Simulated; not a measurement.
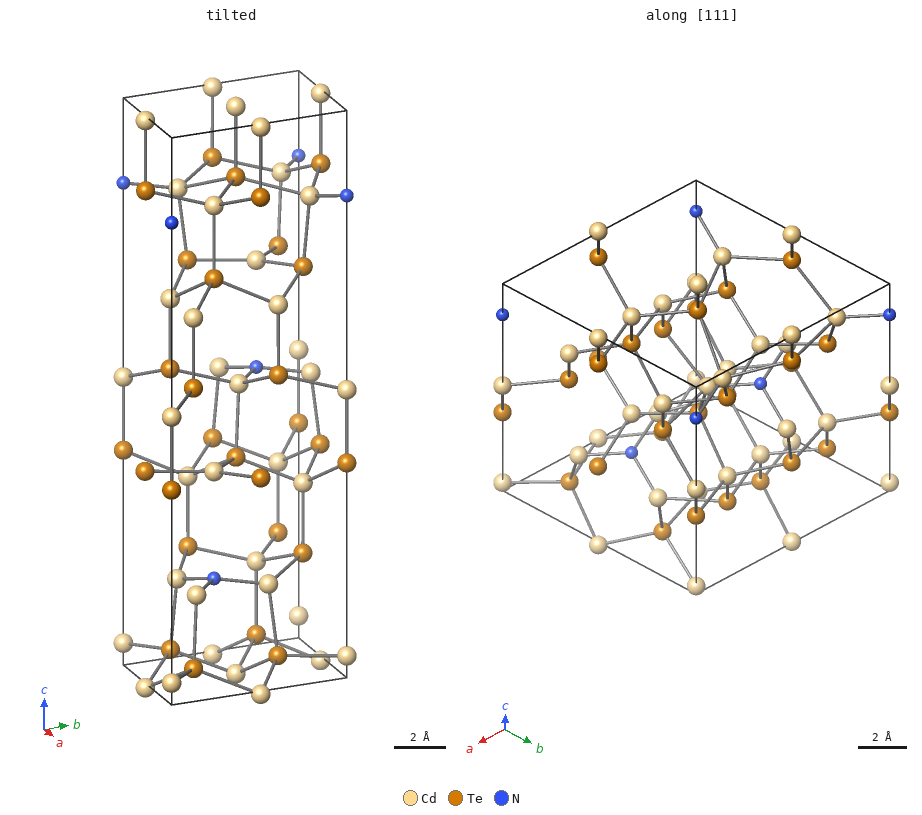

This ball-and-stick model is shown slightly off an axis and along [111]. The drawn cell (a repeat of the simulation cell) is drawn as a box.

- The solid is Cd₈Te₇N.
- Within 0.01 Å the space group is R3m (No. 160), rhombohedral (trigonal R).
- It has 48 atoms to the cell (24 Cd, 21 Te, 3 N).
- The coordination shell of Te holds four Cd in a distorted tetrahedral arrangement at about 2.8 to 3.1 Å. Each N atom is coordinated by three Cd in a trigonal planar arrangement at about 2.2 Å.
- The bonds build a three-dimensional framework.

It goes back to a structure listed in the Materials Project, repeated into a supercell with a point defect put in. The atoms were relaxed in a fixed cell with DFT PBE, scalar-relativistic, plane waves, PAW.

Timing: the PBE relaxation behind this (16 atoms in its input) needed 21 min of wall time on 4 threads of Intel Xeon 6975P-C (Granite Rapids), with a peak memory of 3.4 GiB. The host was shared with other jobs. The program was a development build.
